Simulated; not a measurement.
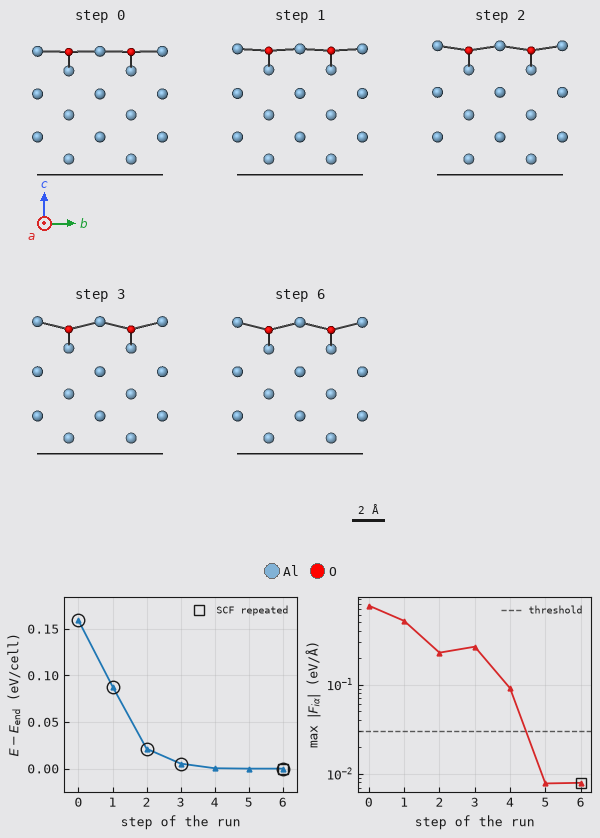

Frames of a constrained relaxation of a slab of composition Al6O (cut from the Fm-3m phase), marked on the history of the run. Style: ball-and-stick. Shown: the 2 × 2 repeat of the cell, outlined in the plane, without the vacuum, along the a axis.

Case: O put at a bridge Al-Al site. The slab is the (1 1 0) face of Al with O on it. 3 atoms are held fixed.

Level of theory: DFT PBEsol, scalar-relativistic, plane waves, PAW.

The input:
```yaml
crystal:
  lattice:
    - [2.8394270062, 0.0, 0.0]
    - [0.0, 4.0155561815, 0.0]
    - [0.0, 0.0, 26.0985675155]
  atoms:
    - { symbol: Al, position: [0.5, 0.5, 0.3256883733] }
    - { symbol: Al, position: [0.0, 0.0, 0.3800865123] }
    - { symbol: Al, position: [0.5, 0.5, 0.4344846513] }
    - { symbol: Al, position: [0.0, 0.0, 0.4863154555] }
    - { symbol: Al, position: [0.5, 0.5, 0.5431153486] }
    - { symbol: Al, position: [0.0, 0.0, 0.5914115929] }
    - { symbol: O, position: [0.0, 0.5, 0.5898789418] }
basis:
  ecutwfc: 420
kpoints:
  mp_grid: { grid: [10, 7, 1] }
hamiltonian:
  xc: pbesol
scf:
  occupations: { method: gaussian, width: 0.1 }
output:
  forces: true
  eigenvalues: true
  write_density: true
  write_potential: true
  elf: true
  volumetric_format: npy
relax:
  adjacent_minimum: "off"
  f_tol: 0.03
  max_steps: 70
  constraints: [{ sites: [0, 1, 2] }]
efield:
  axis: 3
  dipole_correction: true
  ramp_width: 0.04
```

Command:
```bash
dft run input.yaml --threads 1 --pin off --max-ram 2560MiB --backend cpu --events-out ev --progress --plain --runs-dir out
```

### What happens along the run?

The atom that moves furthest is Al6 (0.51 Å along the normal (+c)). By element the largest moves are Al 0.51 Å, O 0.06 Å. The cell doesn't change. Near-neighbour distances that change, for instance: Al6–O7 2.008 → 2.069 Å. Among the angles between lasting bonds that change: O7–Al6–O7 177.7° → 152.1°, Al6–O7–Al6 177.7° → 152.1°, Al5–O7–Al6 90.7° → 99.1°. Over 5 accepted moves (6 points after the start) the energy falls by 0.159 eV per cell of the calculation. The largest force component left free by the constraints goes from 0.77 to 0.0079 eV/Å. 1 step only repeated the SCF at the same geometry. From step 0 to 1: Al6 moves most (0.16 Å), energy −70.9 meV per cell of the calculation. From step 1 to 2: Al6 moves most (0.20 Å), energy −66.8 meV per cell of the calculation. From step 2 to 3: Al6 moves most (0.20 Å), energy −16.0 meV per cell of the calculation. From step 3 to 6: Al5 moves most (0.06 Å), energy −5.4 meV per cell of the calculation.

Limits of the set-up: the periodic images lie only 2.8 Å apart, so the values are limited by the cell's size.

The PBEsol relaxation behind this (7 atoms in its input) needed 57 s of wall time on one thread of Intel Xeon 6975P-C (Granite Rapids), with a peak memory of 0.54 GiB. The host was shared, so the time is rough. The program was a development build.
